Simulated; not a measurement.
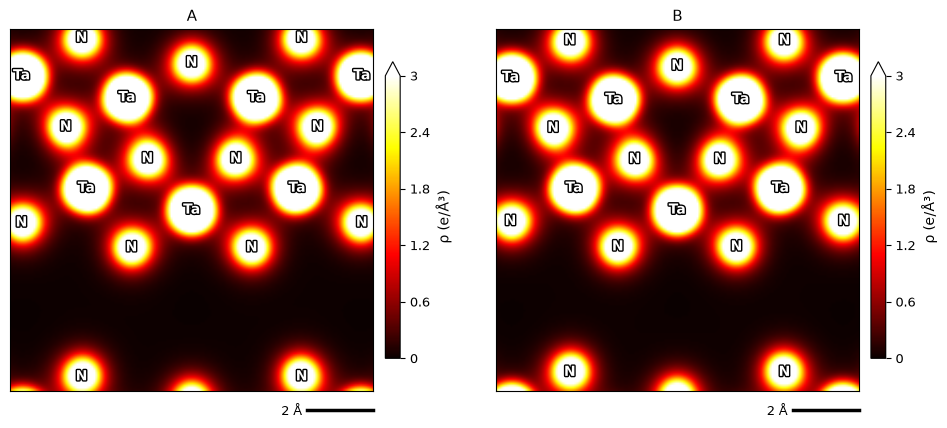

Ta3N5. The valence charge density (pseudo) of two cells that differ in size, on the (110) plane of each (indices in the axes of the calculation cell), at one length scale and on one colour scale: A has 12.7 Å³ an atom and B 12.0.

Level of theory: DFT, PBE, plane-wave PAW, default files, scalar-relativistic, frozen cores.

What does the compression do to the bonding and the properties?

Answer. From the larger cell to the smaller, Ta–N goes from 1.95 to 1.91 Å, and the density at its midpoint from 1.1 to 1.2 e/Å³; Ta–Ta goes from 2.99 to 2.93 Å, and the density at its midpoint from 0.34 to 0.36 e/Å³; the pressure goes from 5 to 24 GPa.

Time and hardware: of two timed runs behind this, the shorter took 34 s of wall time and the longer 40 s, on 4 threads of Intel Xeon 6975P-C (Granite Rapids). Shared hosts; development build.
